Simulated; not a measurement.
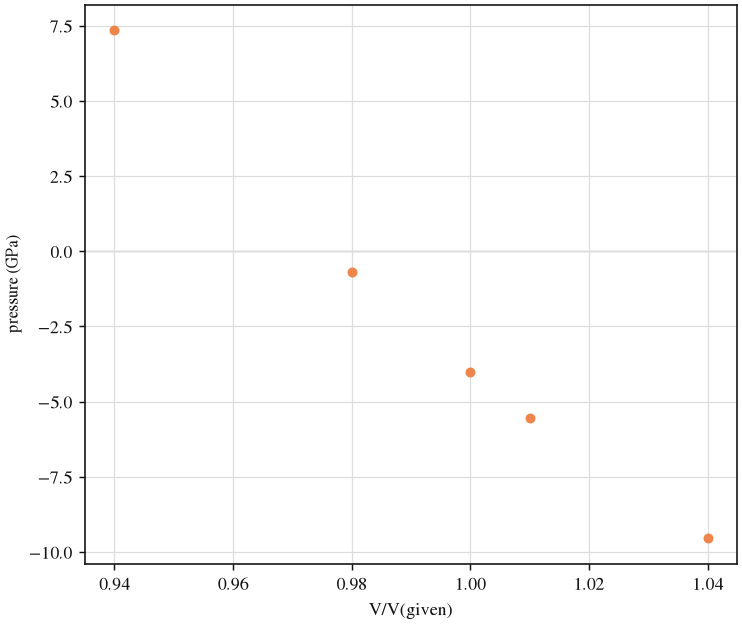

The plot gives the computed pressure against V/V(given) for Cu₃Pd, space group P4/mmm (No. 123).

Cell as given: a = 3.697 Å, b = 3.697 Å, c = 3.659 Å, α = 90.00°, β = 90.00°, γ = 90.00°; 4 atoms.

Calculation: periodic Kohn-Sham DFT of a crystal at fixed atoms, scaled to the stated factor times the given cell; pressure positive in compression. Level: PBEsol.

method all-electron PAW; relativity scalar; k mesh 11×11×11; occupations Fermi–Dirac; smearing width 0.05 eV; nucleus Gaussian.

V(given) is 12.50 Å³/atom.

Question: Read off the course of the pressure.

Answer: It falls from 7.4 GPa at V/V(given) 0.94 to −9.5 GPa at 1.04, and changes sign near 0.98.

Question: What does the calculation give for the volume at zero pressure from a fit of the pressures?

Answer: 12.2 Å³/atom.

Question: What does the calculation give for the bulk modulus from that fit?

Answer: 178 GPa.

Limits of the calculation: field gradient without spin-orbit coupling on heavy atoms; no gap: field gradients move with the k mesh; the atomic fractions, and in a volume scan the shape, are frozen while scaling, which makes layered, chain and framework solids too stiff.

Time and hardware: 5 timed runs behind this (inputs of 4 atoms) took 58 to 78 s of wall time each (median 70 s), on one thread of Intel Xeon Platinum 8488C (Sapphire Rapids). Launch command: `dft run input.yaml --threads 1 --pin off --max-ram 4096MiB --backend cpu --events-out ev --progress --plain --runs-dir out`. The hosts were shared with other jobs. The program was a development build.
